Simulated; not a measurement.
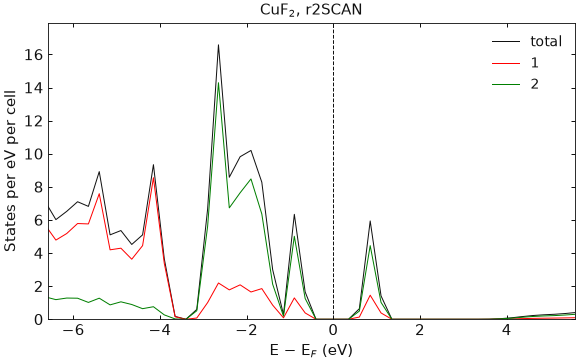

Density of states. Energies are counted from the Fermi level. The partial curves are projected on Löwdin-orthogonalised atomic shells.

Calculation on CuF2, space group P2_1/c, 6 atoms in the cell, a database entry, rescaled.

Method: DFT with r2SCAN, PAW plane waves, spin-polarised, 4×4×6 k mesh, 500 eV cutoff.

> The numbered curves are projections. Which is which? The candidates: Cu, F.

1 is F; 2 is Cu.

> Is there a gap at the Fermi level, and how wide?

There is a gap; over the k points computed it is 1.15 eV.

Timing: the run behind this (6 atoms in its input) took 2.3 min (wall time) on one thread (processor not recorded). The program was a development build.
